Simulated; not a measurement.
Run report: KLuS$_{2}$, band-structure calculation (part 1 of 2)

System: KLuS$_{2}$ (R-3m, 4 atoms in the cell).
Method: DFT, LDA, PAW with the program's default frozen-core files, scalar-relativistic, no spin polarisation.

The structure derives from an entry of the Crystallography Open Database. It belongs to a series of runs on one base structure; here: PAW files in place of LAPW. Figures and captions count atoms from 1; the log counts them from 0 in places.

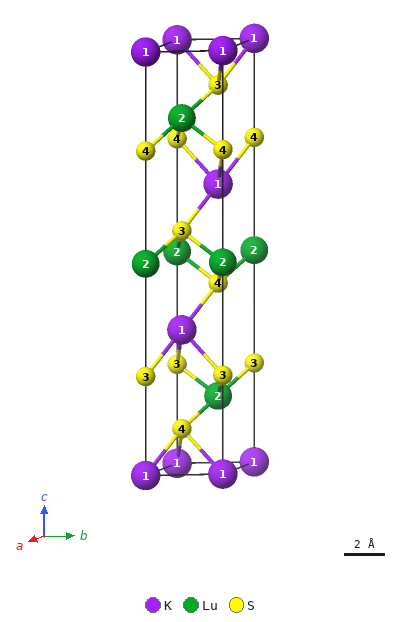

**Figure 1.** The input geometry (ball-and-stick view of the cell 3 times as large as that of the calculation, set on its symmetry axes, seen slightly off an axis; atoms are numbered from 1 in the order of the input). An atom can appear more than once, as a periodic image. Near neighbours in the periodic cell (some may lie outside the picture): K has 6 S at 3.15 Å; Lu has 6 S at 2.71 Å; S has 3 K at 3.15 Å and 3 Lu at 2.71 Å.

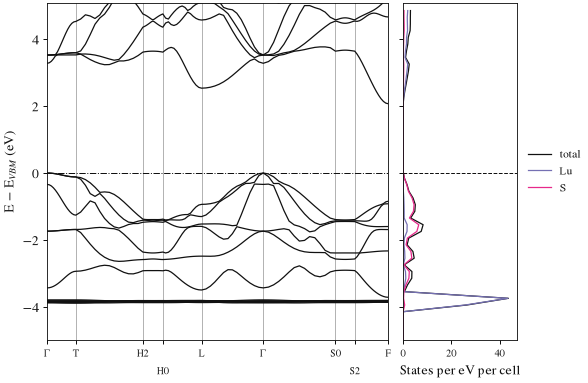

**Figure 2.** Band structure along Γ–T–H2–H0–L–Γ–S0–S2–F and density of states (projected on Löwdin-orthogonalised atomic shells), with energies from the valence-band top. There is a gap of 2.07 eV on this path, indirect, from Γ to F.

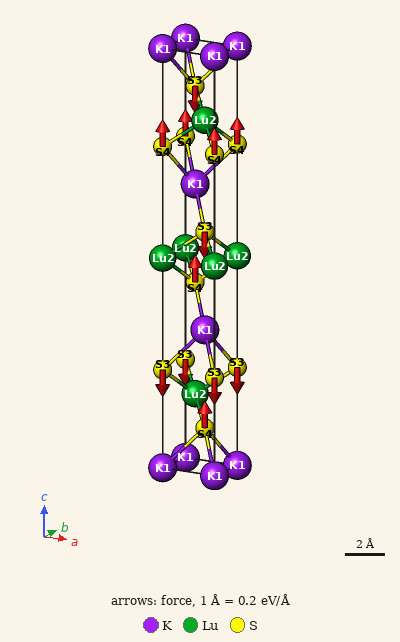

**Figure 3.** Forces on the atoms as red arrows (ball-and-stick view of the cell 3 times as large as that of the calculation, set on its symmetry axes, seen slightly off an axis; atoms are numbered from 1 in the order of the input). The largest act on S3, S4 (0.29 eV/Å). The geometry is not a stationary point of this energy.

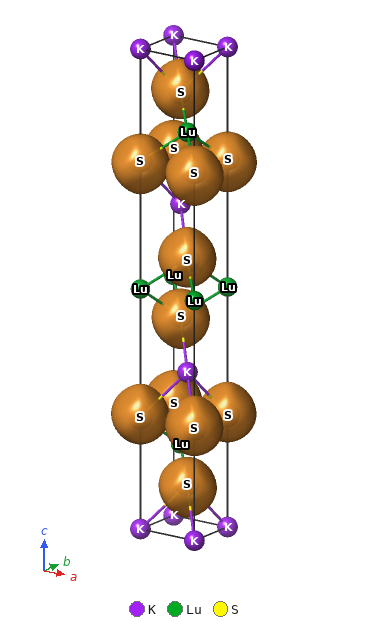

**Figure 4.** Isosurface of the electron localisation function at 0.7 (orange), seen slightly off an axis. Only the valence region is drawn (cores and ρ < 0.01 e/Å³ removed). Sticks mark near contacts. The outline is the cell set on symmetry axes. Values along some short contacts: Lu–S (2.71 Å): the ELF is about 0.30 at the midpoint. K–S (3.15 Å): the ELF peaks at about 0.85 in the valence shell of S, 0.9 Å from its nucleus, and drops to about 0.05 between the two atoms, as expected for two separate closed shells. The fields are those of the smooth PAW valence density.

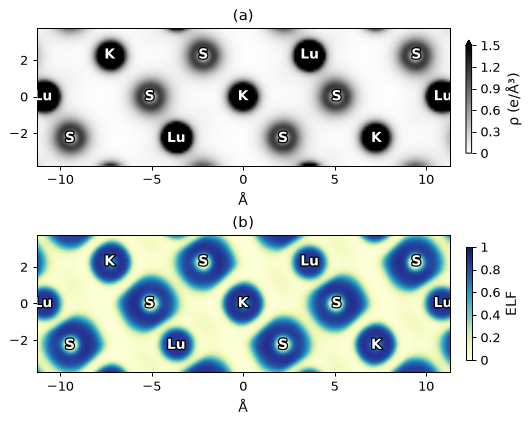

**Figure 5.** (a) valence charge density (pseudo); (b) electron localisation function on the (110) plane of the conventional cell. Atoms in the plane: K, Lu and S. Lu–S (2.71 Å): ρ at the midpoint is about 0.32 e/Å³; the ELF is about 0.30 at the midpoint. Away from the nuclei the density in this plane falls to 0.01 e/Å³ at its lowest. The strong features right at K and Lu lie inside the PAW spheres (semicore, d or f shells) and say nothing about bonding.

The input and output of the run follow.

The input
```yaml
crystal:
  lattice:
    - [1.9745012299, 1.1399788166, 7.29033]
    - [-1.9745012299, 1.1399788166, 7.29033]
    - [0.0, -2.2799576331, 7.29033]
  atoms:
    - { symbol: K, position: [0.0, 0.0, 0.0] }
    - { symbol: Lu, position: [0.5, 0.5, 0.5] }
    - { symbol: S, position: [0.23369, 0.23369, 0.23369] }
    - { symbol: S, position: [0.76631, 0.76631, 0.76631] }
kpoints:
  mp_grid: { grid: [7, 7, 7] }
  band_path:
    path:
      - [0.0, 0.0, 0.0]
      - [0.5, 0.5, 0.5]
      - [0.8170325705, 0.1829674295, 0.5]
      - [0.5, -0.1829674295, 0.1829674295]
      - [0.5, 0.0, 0.0]
      - [0.0, 0.0, 0.0]
      - [0.3414837148, -0.3414837148, 0.0]
      - [0.6585162853, 0.0, 0.3414837148]
      - [0.5, 0.0, 0.5]
    npoints: 14
scf:
  occupations: { method: fermi_dirac, width: 0.01 }
hamiltonian:
  xc: lda
  pseudopotentials: { kind: paw }
output:
  forces: true
  stress: true
  eigenvalues: true
  efg: { contact_densities: true }
  populations: true
  bader: true
  dos: { projected: true, de: 0.2, e_range: [-14, 8] }
  write_density: true
  write_potential: true
  elf: true
  volumetric_format: npy
```

Command:
```bash
dft run input.yaml --threads 1 --pin off --max-ram 4096MiB --backend cpu --events-out ev --progress --plain --runs-dir out
```

What the program printed
```
basis.fft_grid_basis auto: the FFT boxes are laid along the combinations [[1, -1, 0], [0, 1, 0], [0, -1, 1]] of the cell's own vectors, 3.949, 7.639 and 3.949 Å long. The dense box has 27×54×27 points. Along the cell's own vectors, as sized, it would have 54×54×54, 4.00 times as many. Of the 12 symmetry operations that the crystal satisfies within crystal.symmetry.tolerance (time reversal apart; of a slab, those that keep its plane) the dense box along the cell's own vectors carries 12, and the one as laid loses 8 of those. basis.fft_grid_basis: typed keeps the cell's own vectors: state it where this run's energies or levels are differenced outside the engine with another run's, or held beside a run that keeps those vectors. Those combinations have planes normal to reciprocal vector 3, as the cell's own vectors have. Each planar average written beside output.write_density, output.write_potential has a row for each plane of the box: 27. The volumetric files lie along those combinations, not along the cell's own vectors: a cube or XSF file states them, and fields.json those of NumPy files.
Lu: projections on atomic orbitals take those of the free atom [Kr 4d10] 4f14 5s2 5p6 5d1 6s2, of charge +0.00 (hamiltonian.pseudopotentials.projection_atoms); the dataset's partial waves leave at most 5.1e-5 of an orbital's norm unspanned inside its sphere
Lu: output.efg is read without spin–orbit coupling, which moves field gradients at and beside such atoms by some per cent and up to a factor of two; PAW files take it under magnetization.noncollinear and magnetization.spin_orbit
Engine: dft, x86_64-unknown-linux-gnu
Pseudopotentials: kind: paw
Pseudopotential: K, paw, valence charge 9, recommended cutoff 420 eV (normal), K.paw
Pseudopotential: Lu, paw, valence charge 25, recommended cutoff 420 eV (normal), Lu.paw
Pseudopotential: S, paw, valence charge 6, recommended cutoff 420 eV (normal), S.paw
Functional definition: SPW92
  exchange = slater_x
  correlation = pw_c
Crystal: 4 atoms, lattice volume = 98.458 Å³
Basis set: ecut = 420 eV, 1975 PW (Γ), FFT grids on a1−a2, a2, −a2+a3
Bands: 28, of which v1, the nominal top of the filled ones, is band 23 counted from 1 (22 counted from 0)
Symmetry: 12 space group operations
Space group: R-3m (ITA 166), of the structure as read, at distance tolerance 4.6e-5 Å
k-points: 44 of 343
Non-local potential: K, projectors of the file, l = 0: 3, l = 1: 2, l = 2: 2
Non-local potential: Lu, projectors of the file, l = 0: 3, l = 1: 2, l = 2: 2, l = 3: 3
Non-local potential: S, projectors of the file, l = 0: 2, l = 1: 2, l = 2: 2
PAW form: soft (Blöchl's): semilocal exchange-correlation on the pseudo side does not see the compensation charge
PAW frozen core: K, regenerated for the run's functional, and the local potential with it (the file was generated under x = pbe(κ = 0.804, μ = 0.2195149727645171), c = pbe(β = 0.06672455060314922))
PAW frozen core: Lu, regenerated for the run's functional, and the local potential with it (the file was generated under x = pbe(κ = 0.804, μ = 0.2195149727645171), c = pbe(β = 0.06672455060314922))
PAW frozen core: S, regenerated for the run's functional, and the local potential with it (the file was generated under x = pbe(κ = 0.804, μ = 0.2195149727645171), c = pbe(β = 0.06672455060314922))
PAW one-centre angular grid: K, 110 points (default); XC on 64 Gauss nodes
PAW one-centre angular grid: Lu, 590 points (default); XC on 64 Gauss nodes
PAW one-centre angular grid: S, 110 points (default); XC on 64 Gauss nodes
Initial density: superposition of atomic densities (neutral atoms: chi_scale 0, normalization atom), corrected by the library's trained network
Initial wavefunctions: pseudopotential atomic-orbital guess
Functional: x = slater, c = lda
SCF iter   1: F=—  HF=-17735.957982 eV  |F-HF|=—  |Δ(HF+E_count)|=         —  Δρ=6.43e-3  dr2=5.24e-2  ethr=1.77e-3  ⟨swp⟩=7.8  Hψ=6758  notcnv=0
preconditioner: auto → Resta (q_TF=auto, 2.403 Å⁻¹)  ε∞=6.1  [insulator: Δε(μ)=2.003 eV  Ē_g=9.991 eV  σ=0.010 eV  W_gap=1.00  n_scr=28 (ndim 8)  ℏωp=22.5 eV  f_vac=0.061  D(μ)=0.00/eV (n_scr^D=0)  ε∞_Penn≈6.1]
SCF iter   2: F=—  HF=-17735.944404 eV  |F-HF|=—  |Δ(HF+E_count)|=   1.36e-2  Δρ=3.36e-3  dr2=1.06e-2  ethr=1.14e-4  ⟨swp⟩=3.9  Hψ=3017  notcnv=0  defer=44
SCF iter   3: F=—  HF=-17735.943123 eV  |F-HF|=—  |Δ(HF+E_count)|=   1.28e-3  Δρ=1.35e-3  dr2=1.43e-3  ethr=2.30e-5  ⟨swp⟩=4.2  Hψ=2752  notcnv=0  defer=44
SCF iter   4: F=—  HF=-17735.941389 eV  |F-HF|=—  |Δ(HF+E_count)|=   1.73e-3  Δρ=6.94e-4  dr2=4.82e-4  ethr=3.11e-6  ⟨swp⟩=3.8  Hψ=3320  notcnv=0  defer=44
SCF iter   5: F=—  HF=-17735.941328 eV  |F-HF|=—  |Δ(HF+E_count)|=   6.04e-5  Δρ=1.18e-4  dr2=2.89e-5  ethr=1.05e-6  ⟨swp⟩=2.0  Hψ=2174  notcnv=0  defer=44
SCF iter   6: F=—  HF=-17735.941336 eV  |F-HF|=—  |Δ(HF+E_count)|=   7.44e-6  Δρ=5.60e-5  dr2=4.41e-6  ethr=6.27e-8  ⟨swp⟩=2.0  Hψ=1978  notcnv=0  defer=44
SCF iter   7: F=—  HF=-17735.941337 eV  |F-HF|=—  |Δ(HF+E_count)|=   1.21e-6  Δρ=1.51e-5  dr2=5.54e-7  ethr=9.59e-9  ⟨swp⟩=2.0  Hψ=2063  notcnv=0  defer=44
SCF iter   8: F=-17735.941337 eV  HF=-17735.941337 eV  |F-HF|=1.37e-8  |Δ(HF+E_count)|=   6.49e-9  Δρ=5.72e-6  dr2=4.00e-8  ethr=2.17e-10  ⟨swp⟩=17.8  Hψ=13323  notcnv=0
SCF 1 converged in 8 iterations: F = -17735.941337 eV  dr2 = 4.00e-8
  Residual-converged pass: ⟨swp⟩=1.0  Hψ=1408  notcnv=0  max |occ|·‖R‖ = 7.1e-9 eV (tolerance 1.0e-8 eV)  dr2=4.00e-8  dr2_onsite=5.37e-8  max |Δocc| = 0.0e0
  greatest PAW one-centre occupation: 0.998 electrons in one spin orbital (limit 2), on the Lu atom at site 1 (counted from 0), in its partial waves of l = 0
NSCF: frozen V_eff on 113 k-points
SCF converged after 8 iterations
Free energy (F): -17735.941337 eV
Harris-Foulkes:  -17735.941337 eV  (|F-HF|=1.37e-8)
Internal energy: -17735.941337 eV  (E = F + TS)
E sigma→0 (E₀):  -17735.941337 eV
Fermi energy:    7.857943 eV
--- Per-component energies (eV) ---
  E_band       = -202.844667
  E_kinetic    = 887.660839
  E_local      = -9565.487779  (includes V_loc(G=0)·N_el)
  E_nonlocal   = 661.348033
  E_hartree    = 4053.919303
  E_xc         = -543.392612
  E_vxc        = -598.869222  (∫ρ·V_xc dr)
  E_paw        = -9016.147696  (= ΣΔE_a)
  E_vpaw       = 304.653727  (= ΣTr[D̂ρ^β])
  E_aug_tail   = 0.000028  (compensation charges beyond the density's cutoff)
  E_ewald      = -4216.723982
  E_core_change = 2.882530  (= ΣΔE_core)
  E_smearing   = -0.000000  (= −TS)
  E_closure    = 0.000000  (closes the sum)
  Σ components = -17735.941337   (vs F -17735.941337, Δ=0.00e0)
--- Forces (eV/Å), atoms counted from 1 ---
  atom   1  K      0.00000000    -0.00000000    -0.00000000
  atom   2  Lu     0.00000000     0.00000000    -0.00000000
  atom   3  S      0.00000000    -0.00000000    -0.28974196
  atom   4  S     -0.00000000     0.00000000     0.28974196
  max |Σ_I F_I| component: 5.55e-17 eV/Å
--- Stress (GPa, compression-positive) ---
       -3.849378       0.000000      -0.000000
        0.000000      -3.849378      -0.000000
       -0.000000      -0.000000      -3.852287
  P = ⅓ Tr σ = -3.8503 GPa (-38.503 kbar)
```

The run behind this (4 atoms in its input) took 27 s of wall time on one thread of Intel Xeon 6975P-C (Granite Rapids), with a peak memory of 0.57 GiB. The host was shared, so the time is rough. The program was a development build.
